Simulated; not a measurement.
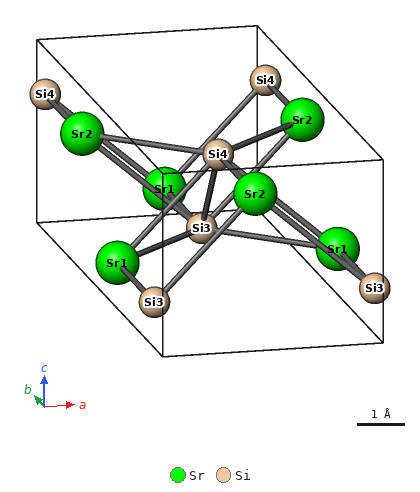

Fig. 1: The structure (ball-and-stick view of the cell 2 times as large as that of the calculation, set on its symmetry axes, seen slightly off an axis; atoms are numbered from 1 in the order of the input). Near neighbours in the crystal (not all of them lie inside the picture): Sr has 7 Si at 3.26 to 3.36 Å; Si has 2 Si at 2.51 Å and 7 Sr at 3.26 to 3.36 Å.

## What a change does: single-point calculation on SrSi

System: SrSi (Cmcm, 4 atoms in the cell).
Method of run 1: DFT LDA, scalar-relativistic, plane waves, PAW, no spin polarisation.

The structure derives from an entry of the Crystallography Open Database. Text and figures count atoms from 1; the logs count them from 0 in places.

**The input, run 1**
```yaml
crystal:
  lattice:
    - [2.415, -5.665, 0.0]
    - [2.415, 5.665, 0.0]
    - [0.0, 0.0, 4.04]
  atoms:
    - { symbol: Sr, position: [0.64, 0.36, 0.25] }
    - { symbol: Sr, position: [0.36, 0.64, 0.75] }
    - { symbol: Si, position: [0.934, 0.066, 0.25] }
    - { symbol: Si, position: [0.066, 0.934, 0.75] }
basis:
  ecutwfc: 420
  fft_grid_basis: typed
kpoints:
  mp_grid: { grid: [8, 8, 8] }
hamiltonian:
  xc: lda
scf:
  occupations: { method: gaussian, width: 0.05 }
output:
  forces: true
  stress: true
  eigenvalues: true
  bader: true
  write_density: true
  volumetric_format: npy
  elf: true
```

Command:
```bash
dft run input.yaml --threads 1 --pin off --max-ram 2560MiB --backend cpu --events-out ev --progress --plain --runs-dir out
```

Hardware: 1 thread of Arm Neoverse V2, 24 GiB of memory available, shared host.

**Output, shortened to warnings, some set-up lines, iterations and results (run 1)**
```
Basis set: ecut = 420 eV, 2167 PW (Γ)
Symmetry: 8 space group operations
k-points: 105 of 512
Initial density: superposition of atomic densities (neutral atoms: chi_scale 0, normalization atom), corrected by the library's trained network
[...]
SCF iter   1: F=—  HF=-8108.068095 eV  |F-HF|=—  |Δ(HF+E_count)|=         —  Δρ=4.75e-3  dr2=3.22e-2  ethr=1.77e-3  ⟨swp⟩=8.2  Hψ=12774  notcnv=0
SCF iter   2: F=—  HF=-8108.063867 eV  |F-HF|=—  |Δ(HF+E_count)|=   4.23e-3  Δρ=2.68e-3  dr2=1.34e-2  ethr=1.15e-4  ⟨swp⟩=1.4  Hψ=3079  notcnv=0  defer=1
SCF iter   3: F=—  HF=-8108.060823 eV  |F-HF|=—  |Δ(HF+E_count)|=   3.04e-3  Δρ=4.23e-4  dr2=1.63e-4  ethr=4.80e-5  ⟨swp⟩=2.2  Hψ=2490  notcnv=0  defer=1
SCF iter   4: F=—  HF=-8108.060809 eV  |F-HF|=—  |Δ(HF+E_count)|=   1.37e-5  Δρ=1.01e-4  dr2=2.31e-5  ethr=5.81e-7  ⟨swp⟩=2.7  Hψ=3515  notcnv=0  defer=1
SCF iter   5: F=—  HF=-8108.060805 eV  |F-HF|=—  |Δ(HF+E_count)|=   4.10e-6  Δρ=3.27e-5  dr2=1.50e-6  ethr=8.27e-8  ⟨swp⟩=2.0  Hψ=2314  notcnv=0  defer=1
SCF iter   6: F=-8108.060805 eV  HF=-8108.060805 eV  |F-HF|=7.40e-10  |Δ(HF+E_count)|=   4.12e-8  Δρ=6.04e-6  dr2=5.68e-8  ethr=3.57e-10  ⟨swp⟩=6.1  Hψ=12159  notcnv=0
SCF 1 converged in 6 iterations: F = -8108.060805 eV  dr2 = 5.68e-8
SCF converged after 6 iterations
Free energy (F): -8108.060805 eV
Harris-Foulkes:  -8108.060805 eV  (|F-HF|=7.40e-10)
Internal energy: -8108.058628 eV  (E = F + TS)
E sigma→0 (E₀):  -8108.059717 eV
Entropy (-TS):   -0.002176 eV (-0.544 meV/atom)
Fermi energy:    7.526359 eV
--- Per-component energies (eV) ---
  E_band       = -184.684191
  E_kinetic    = 569.930781
  E_local      = -1377.589171  (includes V_loc(G=0)·N_el)
  E_nonlocal   = 464.999099
  E_hartree    = 333.318873
  E_xc         = -451.929413
  E_vxc        = -416.813448  (∫ρ·V_xc dr)
  E_paw        = -6165.842541  (= ΣΔE_a)
  E_vpaw       = -91.849306  (= ΣTr[D̂ρ^β])
  E_aug_tail   = 0.000009  (compensation charges beyond the density's cutoff)
  E_ewald      = -1481.703198
  E_core_change = 0.756932  (= ΣΔE_core)
  E_smearing   = -0.002176  (= −TS)
  E_closure    = -0.000000  (closes the sum)
  Σ components = -8108.060805   (vs F -8108.060805, Δ=0.00e0)
--- Forces (eV/Å), atoms counted from 1 ---
  atom   1  Sr     0.00000000     0.13878987     0.00000000
  atom   2  Sr     0.00000000    -0.13878987     0.00000000
  atom   3  Si     0.00000000    -0.29209625     0.00000000
  atom   4  Si     0.00000000     0.29209625     0.00000000
  max |Σ_I F_I| component: 5.55e-17 eV/Å
--- Stress (GPa, compression-positive) ---
       -3.124004       0.000000       0.000000
        0.000000      -3.133784       0.000000
        0.000000       0.000000      -3.031197
  P = ⅓ Tr σ = -3.0963 GPa (-30.963 kbar)
--- Bader charges: 4 sites ---
  site symbol  charge [e]  shift [e]
     0     Sr      1.1540     0.0000
     1     Sr      1.1540     0.0000
     2     Si     -1.1540     0.0000
     3     Si     -1.1540     0.0000
  estimated error of the sums over rays = 6.0e-4 e
```

For run 2 the input was changed thus:
```diff
+total_charge: -0.5
-  elf: true
```

What does this change do to the results?

The total energies belong to different systems, so their difference says nothing on which is more stable or more accurate. The pressure goes from −3.10 to −6.73 GPa. The largest force goes from 0.292 to 0.078 eV/Å. A charged cell is computed with a uniform neutralising background, so its energy and pressure depend on the cell and aren't those of a real crystal. The SCF takes 7 iterations against 6.

**Output, shortened to warnings, some set-up lines, iterations and results (run 2)**
```
Basis set: ecut = 420 eV, 2167 PW (Γ)
Symmetry: 8 space group operations
k-points: 105 of 512
Initial density: superposition of atomic densities (neutral atoms scaled as one to the charged cell's electrons: chi_scale 0, normalization atom), corrected by the library's trained network
[...]
SCF iter   1: F=—  HF=-8104.404361 eV  |F-HF|=—  |Δ(HF+E_count)|=         —  Δρ=1.45e-2  dr2=3.71e-1  ethr=1.77e-3  ⟨swp⟩=8.3  Hψ=13247  notcnv=0
SCF iter   2: F=—  HF=-8104.302304 eV  |F-HF|=—  |Δ(HF+E_count)|=   1.02e-1  Δρ=7.85e-3  dr2=1.39e-1  ethr=1.30e-3  ⟨swp⟩=2.2  Hψ=3061  notcnv=0  defer=25
SCF iter   3: F=—  HF=-8104.250329 eV  |F-HF|=—  |Δ(HF+E_count)|=   5.20e-2  Δρ=1.97e-3  dr2=7.01e-3  ethr=4.88e-4  ⟨swp⟩=3.0  Hψ=4101  notcnv=0  defer=50
SCF iter   4: F=—  HF=-8104.248840 eV  |F-HF|=—  |Δ(HF+E_count)|=   1.49e-3  Δρ=4.59e-4  dr2=4.08e-4  ethr=2.46e-5  ⟨swp⟩=2.0  Hψ=3109  notcnv=0  defer=50
SCF iter   5: F=—  HF=-8104.248804 eV  |F-HF|=—  |Δ(HF+E_count)|=   3.63e-5  Δρ=1.30e-4  dr2=2.81e-5  ethr=1.43e-6  ⟨swp⟩=2.6  Hψ=3111  notcnv=0  defer=50
SCF iter   6: F=—  HF=-8104.248803 eV  |F-HF|=—  |Δ(HF+E_count)|=   1.03e-6  Δρ=2.96e-5  dr2=9.53e-7  ethr=9.87e-8  ⟨swp⟩=2.4  Hψ=2589  notcnv=0  defer=50
SCF iter   7: F=-8104.248803 eV  HF=-8104.248803 eV  |F-HF|=1.39e-8  |Δ(HF+E_count)|=   3.99e-8  Δρ=4.95e-6  dr2=4.75e-8  ethr=3.51e-10  ⟨swp⟩=10.4  Hψ=11883  notcnv=0
SCF 1 converged in 7 iterations: F = -8104.248803 eV  dr2 = 4.75e-8
SCF converged after 7 iterations
Free energy (F): -8104.248803 eV
Harris-Foulkes:  -8104.248803 eV  (|F-HF|=1.39e-8)
Internal energy: -8104.245205 eV  (E = F + TS)
E sigma→0 (E₀):  -8104.247004 eV
Entropy (-TS):   -0.003598 eV (-0.899 meV/atom)
Fermi energy:    7.683432 eV
--- Per-component energies (eV) ---
  E_band       = -182.762339
  E_kinetic    = 576.408133
  E_local      = -1375.966384  (includes V_loc(G=0)·N_el)
  E_nonlocal   = 466.145552
  E_hartree    = 332.697374
  E_xc         = -456.498638
  E_vxc        = -422.709064  (∫ρ·V_xc dr)
  E_paw        = -6166.084986  (= ΣΔE_a)
  E_vpaw       = -92.033839  (= ΣTr[D̂ρ^β])
  E_aug_tail   = 0.000009  (compensation charges beyond the density's cutoff)
  E_ewald      = -1481.703198
  E_core_change = 0.756932  (= ΣΔE_core)
  E_smearing   = -0.003598  (= −TS)
  E_closure    = -0.000000  (closes the sum)
  E_deformation_potential = -7.146787  (in the stress; not in F)
  Σ components = -8104.248803   (vs F -8104.248803, Δ=0.00e0)
--- Forces (eV/Å), atoms counted from 1 ---
  atom   1  Sr     0.00000000     0.07752197     0.00000000
  atom   2  Sr     0.00000000    -0.07752197     0.00000000
  atom   3  Si     0.00000000    -0.02786691     0.00000000
  atom   4  Si     0.00000000     0.02786691     0.00000000
  max |Σ_I F_I| component: 0.00e0 eV/Å
--- Stress (GPa, compression-positive) ---
       -7.249210       0.000000       0.000000
        0.000000      -6.099366       0.000000
        0.000000       0.000000      -6.839879
  P = ⅓ Tr σ = -6.7295 GPa (-67.295 kbar)
--- Bader charges: 4 sites ---
  site symbol  charge [e]  shift [e]
     0     Sr      1.0495     0.0000
     1     Sr      1.0495     0.0000
     2     Si     -1.2995     0.0000
     3     Si     -1.2995     0.0000
  estimated error of the sums over rays = 6.1e-4 e
```

**The two runs side by side**

```tsv
quantity	run 1	run 2
outcome	converged	converged
free energy per atom (eV)	−2027.0152	−2026.0622
energy per atom, smearing taken to zero (eV)	−2027.0149	−2026.0618
gap on the mesh (eV)	0.00	0.00
pressure (GPa)	−3.10	−6.73
largest force (eV/Å)	0.292	0.078
SCF iterations	6	7
irreducible k-points	105	105
plane waves at Γ	2167	2167
wall time (shared host)	35 s	33 s
```
